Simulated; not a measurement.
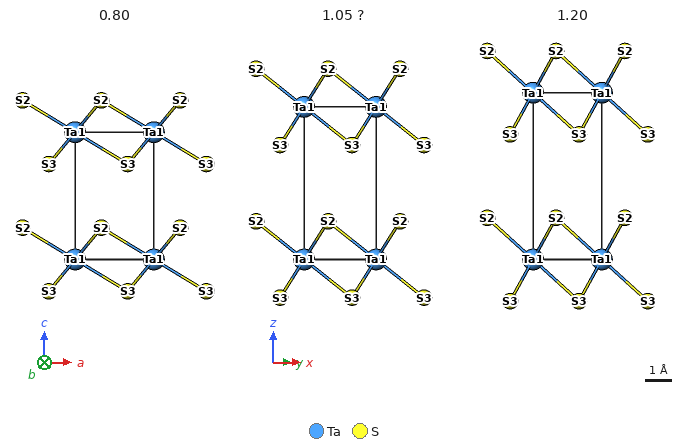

Energy scan for solid TaS2 (P-3m1), in which the ratio of the cell's length along z to its lengths across, counted as 1 for the reference, is changed at fixed volume (a c/a path), with the atoms kept at their fractional coordinates. x, y and z are the Cartesian axes of the input. Style: ball-and-stick. Shown: the cell of the calculation, along the b axis.

Level of theory: DFT PBE+D3(BJ), scalar-relativistic, plane waves, PAW. (plane-wave cutoff 420 eV; k-point mesh 18 × 18 × 10; occupations gaussian; smearing width 0.15 eV; no spin polarisation). Energies (free energies at the smearing named) are counted from the cell as listed in its source, which wasn't relaxed.

| axial ratio over its reference value | ΔE (meV/atom) |
| --- | --- |
| 0.80 | 223.1 |
| 0.85 | 140.3 |
| 0.92 | 54.0 |
| 0.96 | 21.0 |
| 1.00 | 0.0 |
| 1.05 | ? |
| 1.10 | 1.6 |
| 1.20 | 79.5 |

### Fill in the missing row.

A straight line between the two neighbours gives 0.8 meV/atom. A cubic through the four nearest rows (0.96, 1.00, 1.10, 1.20) gives, with Lagrange weights, (−0.2790)(21.0) + (0.8437)(0.0) + (0.4821)(1.6) + (−0.0469)(79.5) = −8.8 meV/atom. The calculation gives −9.0 meV/atom, so the cubic is 0.2 meV/atom too high and the straight line 9.8 meV/atom too high, as the curve bends upwards here.

The whole profile:

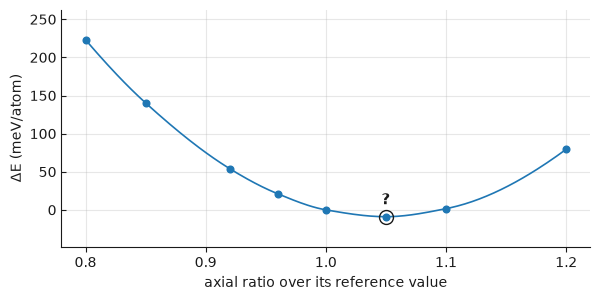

Timing: 8 of the runs behind this (PBE+D3(BJ) single point; inputs of 3 atoms) needed 10 to 12 s of wall time each (median 11 s), on one thread (processor not recorded). The program was a development build.
